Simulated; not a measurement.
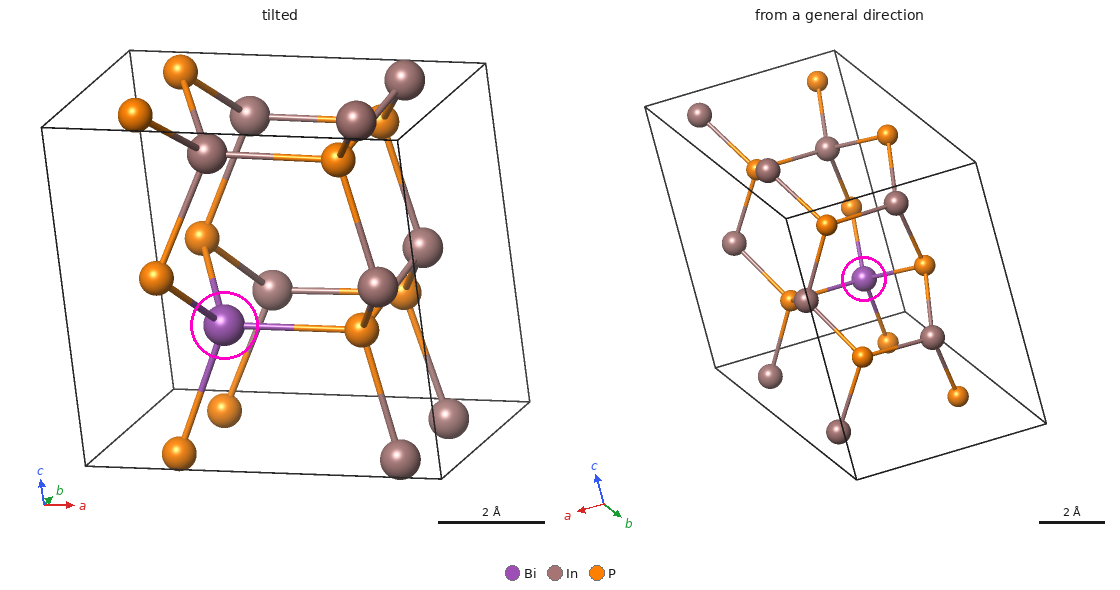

A ball-and-stick rendering, viewed slightly off an axis and from a general direction. The parallelepiped is the supercell. The host is InP, in a cell of 16 sites, and the cell carries a charge of +2. A ring marks the defect's site.

### Which defect is modelled here, and what are its neighbours?

Bismuth on an indium site (a substitutional impurity). It is bonded to four P in a tetrahedral arrangement at about 2.7 Å.

The atoms were relaxed in the host's cell with the program, DFT PBE, scalar-relativistic, plane waves, PAW.

A run of the PBE relaxation behind this (16 atoms in its input) needed 65 s on 4 threads of Intel Xeon at 2.5 GHz (Skylake/Cascade Lake), with a peak memory of 1.2 GiB. The machine was shared, and the program was a development build.
